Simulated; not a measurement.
Input file:

```
crystal:
  lattice:
    - [-3.2793907958, 5.6800714764, 5.2932332175]
    - [-3.2793907959, -5.6800714763, 5.2932332175]
    - [6.5587815918, -1.0e-10, 5.2932332175]
  atoms:
    - { symbol: Cu, position: [0.3348973005, 0.6682306338, 0.5015639672], spin: 3.0 }
    - { symbol: Zn, position: [0.6655626327, 0.5006063375, 0.3339431667] }
    - { symbol: Zn, position: [0.0018982914, 0.8328611864, 0.6665957617] }
    - { symbol: Zn, position: [0.1672730042, 0.5006098333, 0.8322292994] }
    - { symbol: Zn, position: [0.4995278531, 0.8332624283, 0.1685649581] }
    - { symbol: Zn, position: [0.1672765, -0.001104034, 0.3339396708] }
    - { symbol: Zn, position: [0.499929095, 0.3352316248, 0.6661945198] }
    - { symbol: Zn, position: [0.8335419513, 0.6665359674, 0.0004248026] }
    - { symbol: Zn, position: [0.833758136, 0.1668752847, 0.4998693008] }
    - { symbol: Zn, position: [0.3332026341, 0.1670914693, 0.000208618] }
    - { symbol: Zn, position: [0.6666445687, -2.20979e-05, 0.8333112354] }
    - { symbol: Zn, position: [-0.0009055024, 0.3324278309, 0.1657611643] }
    - { symbol: Zn, position: [0.3323189948, 0.4999568743, 0.1673086648] }
    - { symbol: Zn, position: [0.6660613961, 0.3332342439, 8.70568e-05] }
    - { symbol: Zn, position: [0.0006419982, 0.6656523281, 0.3332902076] }
    - { symbol: Zn, position: [0.166623541, 0.3339753315, 0.4989856615] }
    - { symbol: Zn, position: [0.5004529818, 0.6676729945, 0.8343180524] }
    - { symbol: Zn, position: [0.1670773431, 0.8333434404, -7.75968e-05] }
    - { symbol: Zn, position: [0.500010107, 0.1665890698, 0.3337440098] }
    - { symbol: Zn, position: [0.8332557365, 0.5004106764, 0.6666767737] }
    - { symbol: Zn, position: [0.8334203901, -0.0006052705, 0.1665675772] }
    - { symbol: Zn, position: [0.3343396612, 0.0009847191, 0.6671196485] }
    - { symbol: Zn, position: [0.6676513858, 0.8337863151, 0.5010063278] }
    - { symbol: Zn, position: [-9.90894e-05, 0.1667537235, 0.8327280628] }
    - { symbol: O, position: [0.4631633281, 0.7964966614, 0.6298299948] }
    - { symbol: O, position: [0.7930193842, 0.6265109629, 0.4594935654] }
    - { symbol: O, position: [0.1271305173, 0.960037733, 0.7930402297] }
    - { symbol: O, position: [0.2931776295, 0.6261602321, 0.9596860509] }
    - { symbol: O, position: [0.6267043997, 0.9597068963, 0.293797184] }
    - { symbol: O, position: [0.2928268988, 0.1263527176, 0.4598442962] }
    - { symbol: O, position: [0.626373563, 0.4604638506, 0.7933710664] }
    - { symbol: O, position: [0.9602932047, 0.7927154136, 0.1264356855] }
    - { symbol: O, position: [0.9597690188, 0.293626538, 0.626048747] }
    - { symbol: O, position: [0.4593820803, 0.2931023522, 0.1269598713] }
    - { symbol: O, position: [0.7932100781, 0.1265434114, 0.9598767448] }
    - { symbol: O, position: [0.1251573051, 0.4584906384, 0.2918239718] }
    - { symbol: O, position: [0.4582382879, 0.6258377204, 0.2932461767] }
    - { symbol: O, position: [0.7921024735, 0.4597144146, 0.1269344888] }
    - { symbol: O, position: [0.12657951, 0.7915716212, 0.4591710537] }
    - { symbol: O, position: [0.292504387, 0.4599128434, 0.6249049546] }
    - { symbol: O, position: [0.6266386046, 0.7936878166, 0.9618270767] }
    - { symbol: O, position: [0.293223395, 0.9599230327, 0.126538194] }
    - { symbol: O, position: [0.6265896994, 0.2932048607, 0.4598900617] }
    - { symbol: O, position: [0.9598715274, 0.6265567283, 0.793256366] }
    - { symbol: O, position: [0.9602678221, 0.1254358069, 0.293047748] }
    - { symbol: O, position: [0.4603544833, 0.1284937434, 0.7933052713] }
    - { symbol: O, position: [0.79516041, 0.959971938, 0.62702115] }
    - { symbol: O, position: [0.1263810813, 0.2936011555, 0.9587691402] }
  host:
    lattice:
      - [3.2793907959, 0.0, 0.0]
      - [-1.6396953979, 2.8400357382, 0.0]
      - [0.0, 0.0, 5.2932332175]
    atoms:
      - { symbol: Zn, position: [0.6666666667, 0.3333333333, 0.5006044103] }
      - { symbol: Zn, position: [0.3333333333, 0.6666666667, 0.0006044103] }
      - { symbol: O, position: [0.6666666667, 0.3333333333, 0.8797055897] }
      - { symbol: O, position: [0.3333333333, 0.6666666667, 0.3797055897] }
basis:
  ecutwfc: 420
  xc_grid: 2
kpoints:
  mp_grid: { grid: [2, 2, 2], shift: [0.5, 0.5, 0.5] }
hamiltonian:
  xc: pbe
scf:
  occupations: { method: gaussian, width: 0.01 }
output:
  forces: true
  stress: false
  eigenvalues: true
  populations: true
  charged_corrections:
    defect_position: [0.3335348, 0.66686814, 0.50020147]
    epsilon: [[10.5527, 0.0, 0.0], [0.0, 10.5527, 0.0], [0.0, 0.0, 11.5861]]
  write_density: true
  write_potential: true
  elf: true
  volumetric_format: npy
magnetization:
  spin_polarized: true
relax:
  adjacent_minimum: "off"
  f_tol: 0.025
  max_steps: 45
```

Run with:

```sh
dft run input.yaml --threads 4 --pin off --max-ram 6144MiB --backend cpu --events-out ev --progress --plain --runs-dir out
```

The fields are those of the relaxed geometry.

Spin-polarised.

All numbers below come from DFT PBE, scalar-relativistic, plane waves, PAW.

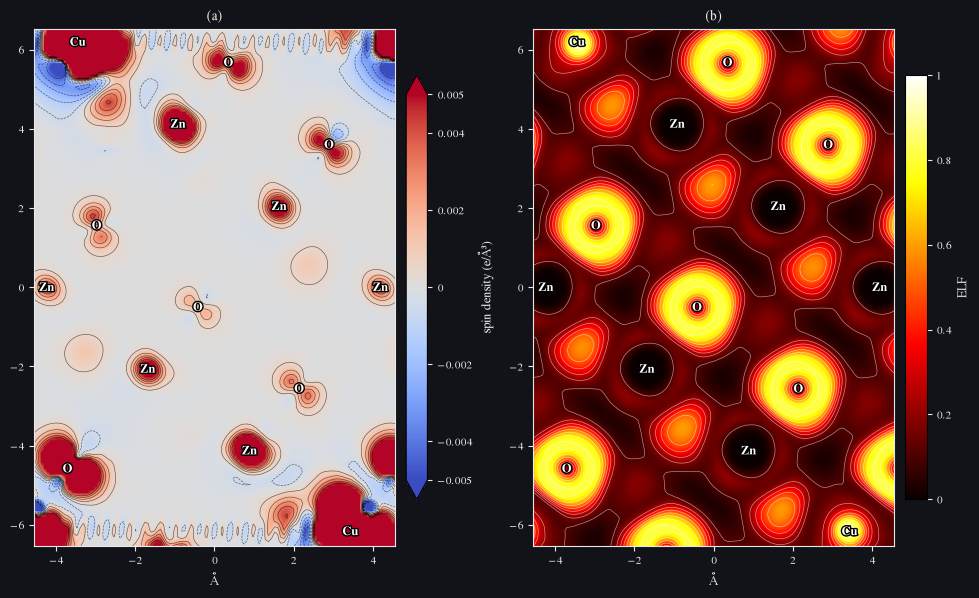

Zn23CuO24 (cell with a defect). (a) spin density (up minus down); (b) electron localisation function on the (11̄0) plane of the calculation cell.

The density is the valence pseudo-density of a PAW calculation; it isn't the true density close to the nuclei.

Question: Read the bonding off the picture.

Answer: The section cuts through Cu, Zn and O sites.
Atoms just off the plane (Zn, 0.9 Å away and O, 0.9 Å away) can leave unmarked features too.
Zn–O (2.01 Å): the ELF peaks at about 0.85 in the valence shell of O, 0.6 Å from its nucleus, and is about 0.25 at the midpoint (no localised pair shows between them).
The features right at Cu lie inside the PAW spheres, where the map follows smoothed inner orbitals and isn't to be read closely.
The spin density sits on Cu: +0.6 μB in one cell of 48 atoms, with smaller moments on O (up to +0.08 μB): with much of the spin spread outside that site. The cell of the calculation (48 atoms) carries 1.0 μB of net spin moment.

A run of the PBE relaxation behind this (48 atoms in its input) took 1.8 min (wall time) on 4 threads of Arm Neoverse V2, with a peak memory of 3.1 GiB. The machine was shared, so the time is rough. The program was a development build.
